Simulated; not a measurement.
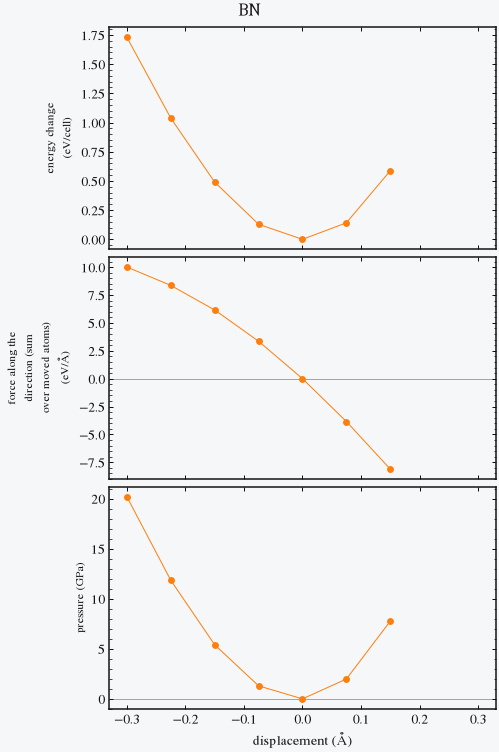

The plot gives the computed energy change, force along the direction (sum over moved atoms) and pressure against displacement for BN, space group P6_3mc (No. 186).

Structure:
```yaml
crystal:
  lattice:
    - [2.55458, 0.00000, 0.00000]
    - [-1.27729, 2.21233, 0.00000]
    - [0.00000, 0.00000, 4.22451]
  atoms:
    - { symbol: B, position: [0.66667, 0.33333, 0.99981] }
    - { symbol: B, position: [0.33333, 0.66667, 0.49981] }
    - { symbol: N, position: [0.66667, 0.33333, 0.62519] }
    - { symbol: N, position: [0.33333, 0.66667, 0.12519] }
```

How it was computed, with an electronic-structure code: all atoms of one element of a crystal moved along a line, all else fixed, by plane-wave density functional theory with PAW datasets, free energies less that of the undisturbed cell, pressure positive in compression; scalar-relativistic. Level: PBE, no spin polarisation.

| setting | value |
| --- | --- |
| wave cutoff | 420 eV |
| k mesh | 12×12×6 |
| occupations | Gaussian |
| smearing width | 0.05 eV |
| k shift | (0, 0, 0) (mesh steps) |
| start | relaxed |
| moved element | N |
| direction | (0, −0.9411, −0.338) (Cartesian unit vector) |

The points at displacement 0.2250 Å, 0.2625 Å and 0.3000 Å are left out of the plot. What values does the calculation give there?

```
displacement (Å)  energy change (eV/cell)  force along the direction (sum over moved atoms) (eV/Å)  pressure (GPa)
          0.2250                     1.37                                                    -12.8            17.9
          0.2625                     1.90                                                    -15.4            24.8
          0.3000                     2.52                                                    -18.1            33.0
```

Run times: 10 of the runs behind this (PBE single point; inputs of 4 atoms) needed 1.5 to 10 s of wall time each (median 7.2 s), on 1 to 2 threads of Arm Neoverse V1 or Intel Xeon Platinum 8259CL (Skylake/Cascade Lake). Launch command of the longest: `dft run input.yaml --threads 1 --pin off --max-ram 2560MiB --backend cpu --events-out ev --progress --plain --runs-dir out`. The hosts were shared, so the times are rough. The program was a development build.
